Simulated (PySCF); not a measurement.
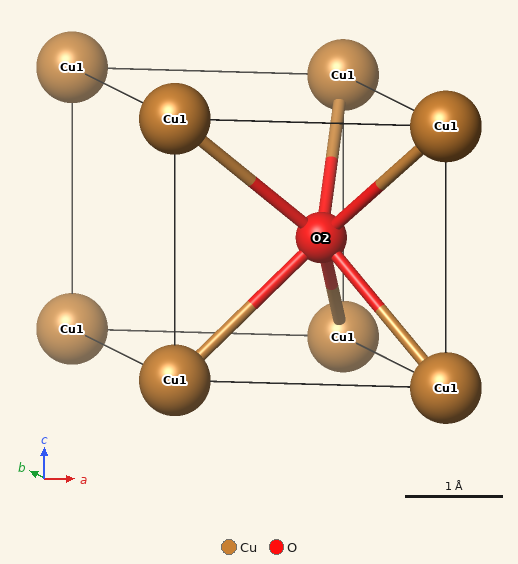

The input geometry (ball-and-stick view of the cell of the calculation, seen slightly off an axis; atoms are numbered from 1 in the order of the input).

# Run report: CuO, charges calculation

The run: charges calculation of CuO (2 atoms in the cell). Method and program: Kohn-Sham DFT of a periodic cell in Gaussian orbitals, PBE0(a), pob-dzvp-rev2 (all-electron), no spin polarisation (PySCF 2.14.0).

The structure was built on a prototype by a generator; it need not be a known phase. It belongs to a series of runs on one base structure; here: exact exchange share = 0.1.

What the program printed:
```
UserWarning: Electron number 37 and spin 0 are not consistent in cell

  warnings.warn('Electron number %d and spin %d are not consistent '
Discarded 0 diffused primitive functions, 0 contracted functions

PySCF version 2.14.0

[INPUT] verbose = 4
[INPUT] num. atoms = 2
[INPUT] num. electrons = 37
[INPUT] charge = 0
[INPUT] spin (= nelec alpha-beta = 2S) = 0
[INPUT] symmetry False subgroup None
[INPUT] Mole.unit = angstrom
[INPUT] Symbol           X                Y                Z      unit          X                Y                Z       unit  Magmom
[INPUT]  1 Cu     0.000000000000   0.000000000000   0.000000000000 AA    0.000000000000   0.000000000000   0.000000000000 Bohr   0.0
[INPUT]  2 O      1.418162555142   0.818776532802   1.384056390000 AA    2.679938829331   1.547263404217   2.615487518054 Bohr   0.0

nuclear repulsion = -287.775585792083
number of shells = 17
number of NR pGTOs = 97
number of NR cGTOs = 45
basis = pob-dzvp-rev2
ecp = {}
lattice vectors  a1 [5.359877658, 0.000000000, 0.000000000]
                 a2 [-2.679938829, 4.641790213, 0.000000000]
                 a3 [0.000000000, 0.000000000, 5.230975036]
dimension = 3
low_dim_ft_type = None
Cell volume = 130.144
exp_to_discard = 0.1
rcut = 16.966177135676958 (nimgs = [4 4 4])
precision = 1e-08
pseudo = None
ke_cutoff = 4957249.470686524
    = [5375 5375 5245] mesh (151531328125 PWs)

******** <class 'pyscf.pbc.scf.smearing.SmearingKRKS'> ********
method = SmearingKRKS
initial guess = minao
damping factor = 0
level_shift factor = 0
DIIS = <class 'pyscf.scf.diis.CDIIS'>
diis_start_cycle = 1
diis_space = 8
diis_damp = 0
SCF conv_tol = 1e-07
SCF conv_tol_grad = None
SCF max_cycles = 60
direct_scf = True
direct_scf_tol = 1e-13

******** PBC SCF flags ********
N kpts = 8
Exchange divergence treatment (exxdiv) = ewald
    madelung (= occupied orbital energy shift) = 0.2820180215694749
    Total energy shift due to Ewald probe charge = -1/2 * Nelec*madelung = -5.21733339904
Smearing method = fermi
DF object = <pyscf.pbc.df.df.GDF object>
XC functionals = 0.1*HF + 0.9*GGA_X_PBE, GGA_C_PBE
small_rho_cutoff = 0
radial grids:
    Treutler-Ahlrichs [JCP 102, 346 (1995); DOI:10.1063/1.469408] (M4) radial grids

becke partition: Becke, JCP 88, 2547 (1988); DOI:10.1063/1.454033
pruning grids: <function nwchem_prune>
grids dens level: 3
symmetrized grids: False
atomic radii adjust function: <function treutler_atomic_radii_adjust>
Set gradient conv threshold to 0.000316228

******** <class 'pyscf.pbc.df.rsdf_builder._RSNucBuilder'> ********
mesh = [11 11 11] (1331 PWs)
ke_cutoff = 17.17750153759378
omega = 0.5071508357360249
exclude_d_aux = False
exclude_dd_block = True
j2c_eig_always = False
has_long_range = True
tot grids = 34698
cell vol = 130.143665  sum(weights) = 130.134254
nelec by numeric integration = 36.999949776862124
init E= -1719.58464817728
    sigma = 0.00183747  Optimized mu = 0.762426409986  entropy = 0.999579964195
nelec by numeric integration = 37.000006311395815
    Total E(T) = -1711.37164722589  Free energy = -1711.37348392408  E0 = -1711.37256557498
cycle= 1 E= -1711.37164722589  delta_E= 8.21  |g|= 10.4  |ddm|= 9.83
    sigma = 0.00183747  Optimized mu = 0.684143213107  entropy = 0.477294968335
nelec by numeric integration = 37.00000844830021
    Total E(T) = -1705.44903318459  Free energy = -1705.44991019978  E0 = -1705.44947169219
cycle= 2 E= -1705.44903318459  delta_E= 5.92  |g|=   14  |ddm|= 22.6
    sigma = 0.00183747  Optimized mu = 0.49856034741  entropy = 0.923043285596
nelec by numeric integration = 36.99997836902443
    Total E(T) = -1713.57072931644  Free energy = -1713.57242538078  E0 = -1713.57157734861
cycle= 3 E= -1713.57072931644  delta_E= -8.12  |g|= 5.63  |ddm|= 21.1
    sigma = 0.00183747  Optimized mu = 0.533262988725  entropy = 0.547486202411
nelec by numeric integration = 36.99994702565955
    Total E(T) = -1715.07239699726  Free energy = -1715.07340298673  E0 = -1715.072899992
cycle= 4 E= -1715.07239699726  delta_E= -1.5  |g|=  1.2  |ddm|= 7.51
    sigma = 0.00183747  Optimized mu = 0.452769559961  entropy = 0.477517732836
nelec by numeric integration = 36.99994610959651
    Total E(T) = -1715.15237322339  Free energy = -1715.1532506479  E0 = -1715.15281193565
cycle= 5 E= -1715.15237322339  delta_E= -0.08  |g|= 0.256  |ddm|= 1.44
    sigma = 0.00183747  Optimized mu = 0.465042011768  entropy = 0.477398339874
nelec by numeric integration = 36.99994717246891
    Total E(T) = -1715.15488933284  Free energy = -1715.15576653797  E0 = -1715.1553279354
cycle= 6 E= -1715.15488933284  delta_E= -0.00252  |g|= 0.0372  |ddm|= 0.196
    sigma = 0.00183747  Optimized mu = 0.464563403525  entropy = 0.477206871184
nelec by numeric integration = 36.999947359359844
    Total E(T) = -1715.15494519173  Free energy = -1715.15582204504  E0 = -1715.15538361839
cycle= 7 E= -1715.15494519173  delta_E= -5.59e-05  |g|= 0.0171  |ddm|= 0.0559
    sigma = 0.00183747  Optimized mu = 0.464490486124  entropy = 0.476135453462
nelec by numeric integration = 36.999947300342576
    Total E(T) = -1715.15496078193  Free energy = -1715.15583566654  E0 = -1715.15539822423
cycle= 8 E= -1715.15496078193  delta_E= -1.56e-05  |g|= 0.00288  |ddm|= 0.0593
    sigma = 0.00183747  Optimized mu = 0.46452674384  entropy = 0.46764869991
nelec by numeric integration = 36.999947303403374
    Total E(T) = -1715.15500909428  Free energy = -1715.15586838474  E0 = -1715.15543873951
cycle= 9 E= -1715.15500909428  delta_E= -4.83e-05  |g|= 0.00307  |ddm|= 0.173
    sigma = 0.00183747  Optimized mu = 0.46449712615  entropy = 0.477398729086
nelec by numeric integration = 36.99994728336612
    Total E(T) = -1715.15495393049  Free energy = -1715.15583113634  E0 = -1715.15539253342
cycle= 10 E= -1715.15495393049  delta_E= 5.52e-05  |g|= 0.000543  |ddm|= 0.262
    sigma = 0.00183747  Optimized mu = 0.464496507187  entropy = 0.477391172754
nelec by numeric integration = 36.999947280211344
    Total E(T) = -1715.15495398143  Free energy = -1715.15583117339  E0 = -1715.15539257741
cycle= 11 E= -1715.15495398143  delta_E= -5.09e-08  |g|= 0.00014  |ddm|= 0.0115
    sigma = 0.00183747  Optimized mu = 0.46449559663  entropy = 0.477231984068
```

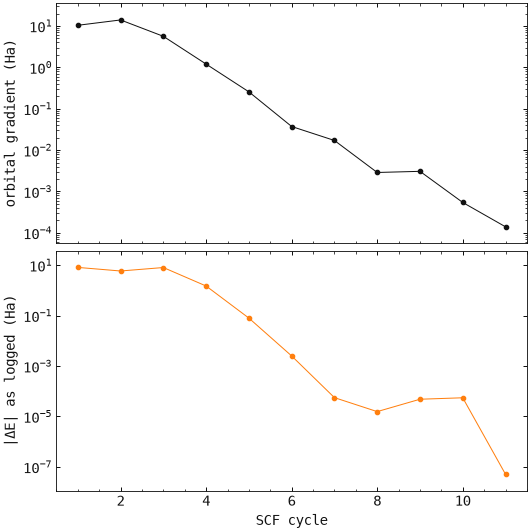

Convergence of the self-consistent field: orbital gradient and size of the energy change against the SCF cycle. The residual falls almost steadily, with no more than small rises.

```
nelec by numeric integration = 36.99994727831552
    Total E(T) = -1715.15495486409  Free energy = -1715.15583176355  E0 = -1715.15539331382
Extra cycle  E= -1715.15495486409  delta_E= -8.83e-07  |g|= 0.000448  |ddm|= 0.0243
converged SCF energy = -1715.15495486409
levels (eV)
k  0.0000  0.0000  0.0000   -8752.614 -1032.780 -903.747 -903.605 -903.604 -498.134 -98.389 -58.053 -57.831 -57.830 -7.249 8.241 8.241 8.435 9.586 10.037 10.037 11.890 11.890 14.864 30.051 31.533 31.533 35.141
k  0.0000  0.0000  0.5000   -8752.615 -1032.780 -903.746 -903.604 -903.603 -498.128 -98.388 -58.074 -57.830 -57.828 -6.175 4.333 8.689 8.690 9.438 9.439 10.157 11.956 11.956 20.918 24.036 35.091 35.091 37.769
k  0.0000  0.5000  0.0000   -8752.617 -1032.781 -903.747 -903.604 -903.603 -498.134 -98.387 -58.050 -57.855 -57.835 -5.925 5.147 7.940 8.702 9.209 9.944 10.425 10.498 12.608 21.261 23.717 30.413 32.505 32.665
k  0.0000  0.5000  0.5000   -8752.617 -1032.781 -903.748 -903.606 -903.603 -498.135 -98.385 -58.072 -57.855 -57.835 -5.349 6.064 6.497 7.625 9.865 10.188 10.230 10.779 13.318 19.180 26.964 27.092 29.679 33.478
k  0.5000  0.0000  0.0000   -8752.617 -1032.781 -903.747 -903.604 -903.603 -498.134 -98.387 -58.050 -57.854 -57.836 -5.925 5.147 7.940 8.702 9.209 9.944 10.425 10.498 12.605 21.262 23.717 30.413 32.506 32.665
k  0.5000  0.0000  0.5000   -8752.617 -1032.781 -903.748 -903.605 -903.604 -498.135 -98.385 -58.072 -57.854 -57.836 -5.349 6.064 6.497 7.625 9.864 10.188 10.230 10.779 13.318 19.180 26.964 27.092 29.679 33.477
k  0.5000  0.5000  0.0000   -8752.617 -1032.781 -903.747 -903.604 -903.603 -498.134 -98.387 -58.050 -57.854 -57.837 -5.925 5.147 7.940 8.701 9.209 9.944 10.426 10.498 12.602 21.262 23.717 30.413 32.506 32.665
k  0.5000  0.5000  0.5000   -8752.617 -1032.781 -903.748 -903.605 -903.604 -498.135 -98.385 -58.072 -57.853 -57.836 -5.349 6.064 6.497 7.625 9.864 10.188 10.231 10.779 13.318 19.179 26.964 27.092 29.678 33.477
Mulliken charges [ 0.90396 -0.90396]
 ** Mulliken pop on meta-lowdin orthogonal AOs **
 ** Mulliken pop  **
pop of  0 Cu 1s           1.99999
pop of  0 Cu 2s           1.99978
pop of  0 Cu 3s           1.99935
pop of  0 Cu 4s           0.42234
pop of  0 Cu 5s           0.00323
pop of  0 Cu 2px          1.99998
pop of  0 Cu 2py          1.99998
pop of  0 Cu 2pz          1.99998
pop of  0 Cu 3px          1.99993
pop of  0 Cu 3py          1.99993
pop of  0 Cu 3pz          1.99993
pop of  0 Cu 4px          0.01865
pop of  0 Cu 4py          0.01865
pop of  0 Cu 4pz          0.01367
pop of  0 Cu 3dxy         1.98068
pop of  0 Cu 3dyz         1.78574
pop of  0 Cu 3dz^2        1.98384
pop of  0 Cu 3dxz         1.78771
pop of  0 Cu 3dx2-y2      1.98067
pop of  0 Cu 4dxy         0.00294
pop of  0 Cu 4dyz         0.00134
pop of  0 Cu 4dz^2        0.00149
pop of  0 Cu 4dxz         0.00134
pop of  0 Cu 4dx2-y2      0.00294
pop of  0 Cu 4f-3         0.00000
pop of  0 Cu 4f-2         0.00002
pop of  0 Cu 4f-1         0.00001
pop of  0 Cu 4f+0         0.00001
pop of  0 Cu 4f+1         0.00001
pop of  0 Cu 4f+2         0.00002
pop of  0 Cu 4f+3         0.00001
pop of  1 O 1s            1.99993
pop of  1 O 2s            1.89302
pop of  1 O 3s            0.00713
pop of  1 O 2px           1.67263
pop of  1 O 2py           1.67262
pop of  1 O 2pz           1.70464
pop of  1 O 3px           0.01058
pop of  1 O 3py           0.01058
pop of  1 O 3pz           0.02043
pop of  1 O 3dxy          0.00113
pop of  1 O 3dyz          0.00071
pop of  1 O 3dz^2         0.00058
pop of  1 O 3dxz          0.00071
pop of  1 O 3dx2-y2       0.00113
 ** Mulliken atomic charges  **
charge of    0Cu =      0.99582
charge of    1O =     -0.99582
```

This output came from the following input.

Input:
```python
import json
import numpy as np
from pyscf.pbc import gto, scf, dft, df
from pyscf.pbc.tools import pyscf_ase
from ase.spacegroup import crystal

atoms = crystal(['Cu', 'O'], [[0.0, 0.0, 0.0], [0.6666666667, 0.3333333333, 0.5]],
                spacegroup=187, setting=1, cellpar=[2.83632511, 2.83632511, 2.76811278, 90.0, 90.0, 120.0], primitive_cell=True)  # P-6m2: Cu 1a, O 1f
cell = pyscf_ase.cell_from_ase(atoms)
cell.basis = 'pob-dzvp-rev2'
cell.exp_to_discard = 0.1
cell.precision = 1e-08
cell.max_memory = 5040  # MB
cell.verbose = 4
cell.build()

res = {}
kpts = cell.make_kpts([2, 2, 2])
mf = dft.KRKS(cell, kpts, xc='0.1*HF + 0.9*GGA_X_PBE, GGA_C_PBE', exxdiv='ewald')
mf = mf.density_fit()
mf.with_df._cderi = 'cderi.h5'  # three-centre integrals saved by an earlier run on this cell, basis and mesh
mf = mf.smearing(sigma=0.00183747, method='fermi')  # hartree
mf.conv_tol = 1e-07
mf.max_cycle = 60

mf.kernel()
res.update(converged=bool(mf.converged), e_tot=mf.e_tot, nelec=cell.nelectron, nao=cell.nao, mesh=list(map(int, cell.mesh)), a=cell.lattice_vectors().tolist(), coords=cell.atom_coords().tolist(),
           mo_energy=[np.real(x).tolist() for x in mf.mo_energy], mo_occ=[np.real(x).tolist() for x in mf.mo_occ])
res.update(e_free=mf.e_free, e_zero=mf.e_zero)
res.update(kpts=cell.get_scaled_kpts(kpts).tolist())
res['parts'] = {k: float(np.real(v)) for k, v in mf.scf_summary.items() if np.isscalar(v)}
json.dump(res, open('results.json', 'w'))
if not mf.converged:
    raise SystemExit('SCF not converged')

print('levels (eV)')
for i, kp in enumerate(res['kpts'][:40]):
    print('k %7.4f %7.4f %7.4f  ' % tuple(kp), ' '.join('%.3f' % (x * 27.211386) for x in res['mo_energy'][i][:24]))

# Mulliken populations
dm, s = np.asarray(mf.make_rdm1()), np.asarray(mf.get_ovlp())
sites = cell.aoslice_by_atom()[:, 2:]
tot = np.einsum('kij,kji->i', dm, s).real / len(kpts)
res['mulliken'] = [cell.atom_charge(i) - tot[a0:a1].sum() for i, (a0, a1) in enumerate(sites)]
print('Mulliken charges', np.round(res['mulliken'], 5))
res['meta_lowdin'] = mf.mulliken_meta()[1].tolist()
res['done'] = True
json.dump(res, open('results.json', 'w'))
```

Run as:
```bash
OMP_NUM_THREADS=4 python -u run.py > log
```

Key numbers:

- outcome: converged
- space group (tolerance 0.01 Å): P-6m2 (187)
- electrons in bands: 37
- free energy: −46671.7678 eV
- total energy: −46671.7439 eV
- Fermi energy: 12.640 eV
- gap on the k-point mesh: none (metallic)
- hardware: 4 threads of Intel Xeon (Sapphire Rapids), 64 GiB of memory available, shared host
- wall time: 17 s (CPU time 64 s)
- peak memory: 1 GiB

Points of doubt noted for this run: coarse mesh; mesh coarse for exact exchange. The run has no spin polarisation, so a magnetic state may lie lower. The k-point mesh may be coarse for a cell of this size, so the results may not be converged.
